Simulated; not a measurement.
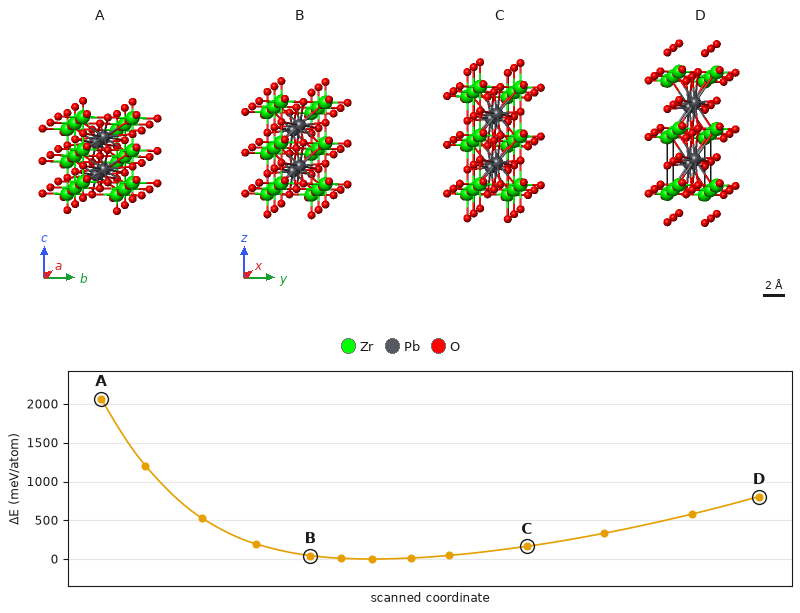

A scan of solid ZrPbO$_{3}$ (Pm-3m) along one coordinate. x, y and z are the Cartesian axes of the input. The picture is a ball-and-stick view of the cell of the calculation, repeated 2 × 1 × 2 with one cell outlined, seen along the a axis, with a slight tilt.

The calculation used an electronic-structure code, DFT PBEsol, scalar-relativistic, plane waves, PAW. Settings: plane-wave cutoff 420 eV; k-point mesh 8 × 8 × 8; occupations gaussian; smearing width 0.05 eV; no spin polarisation. Energies (free energies at the smearing named) are counted from the cell as listed in its source, which wasn't relaxed.

Q: What is being scanned?

A: The ratio of the cell's length along z to its lengths across, counted as 1 for the reference, is changed at fixed volume (a tetragonal or Bain path), with the atoms kept at their fractional coordinates. In the frames the relative ratio is 0.65 (A), 0.92 (B), 1.20 (C), 1.50 (D). Of the computed points the lowest is at the relative ratio 1.00, 0 meV/atom. The end points stand at 2070 meV/atom (0.65) and 806 meV/atom (1.50). The unrelaxed reference is under a pressure of −7.4 GPa. The distortion takes the space group from Pm-3m to P4/mmm. At the relative ratio 1.50 the cell of the drawing goes a 4.209 → 3.677 Å, b 4.209 → 3.677 Å, c 4.209 → 5.515 Å. The band gap on the mesh, 2.19 eV in the reference, closes at 0.65, 0.707, 0.78.

Run times: 13 of the runs behind this (PBEsol single point; inputs of 5 atoms) took 7.6 to 11 s of wall time each (median 8.3 s), on one thread of Arm Neoverse N1 or Arm Neoverse V1. Launch command: `dft run input.yaml --threads 1 --pin off --max-ram 2560MiB --backend cpu --events-out ev --progress --plain --runs-dir out`. The hosts were shared with other jobs. The program was a development build.
